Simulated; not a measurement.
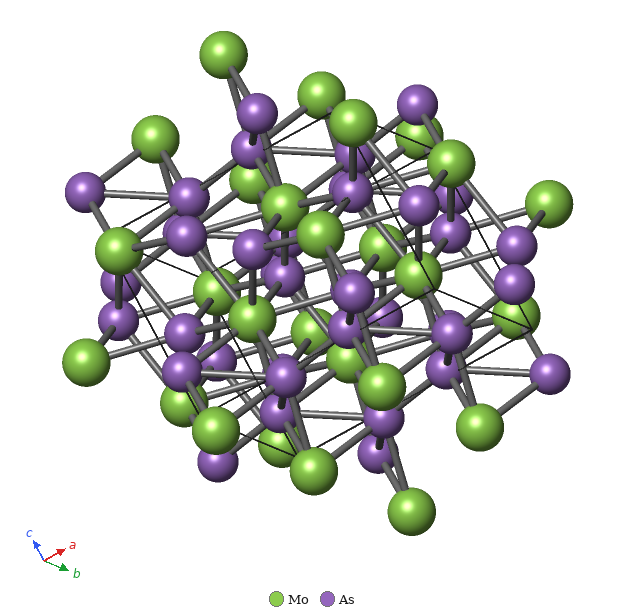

Structure drawing (ball-and-stick), viewed from a general direction. Atoms at the boundary of the conventional unit cell (the box) are drawn once for each face, edge or corner they touch. Atoms outside the box are added where they are bonded to one inside.

MoAs2, space group C2/m (No. 12), a = 9.15 Å, b = 3.33 Å, c = 7.76 Å, α = 90.00°, β = 119.18°, γ = 90.00°.

Method used: unnamed code, DFT PBE, scalar-relativistic, plane waves, PAW. It ran with E_cut = 420 eV, k-points about 0.17 Å⁻¹ apart, Gaussian smearing of 0.1 eV, no spin polarisation.

Is the electronic structure metallic or gapped?

A metal: bands cross the Fermi level.

Is the cell compressed or stretched against its equilibrium volume?

The computed pressure is 0.0 GPa, close to zero.

Provenance: a structure listed in the Materials Project. Earlier steps of the study may have refined or changed the cell and positions. The program was used for an electronic-structure calculation on it.

The PBE single point behind this (6 atoms in its input) took 2.7 min of wall time on 2 threads of Arm Neoverse V2, with a peak memory of 2.5 GiB. The host was shared, so the time is rough. The program was a development build.
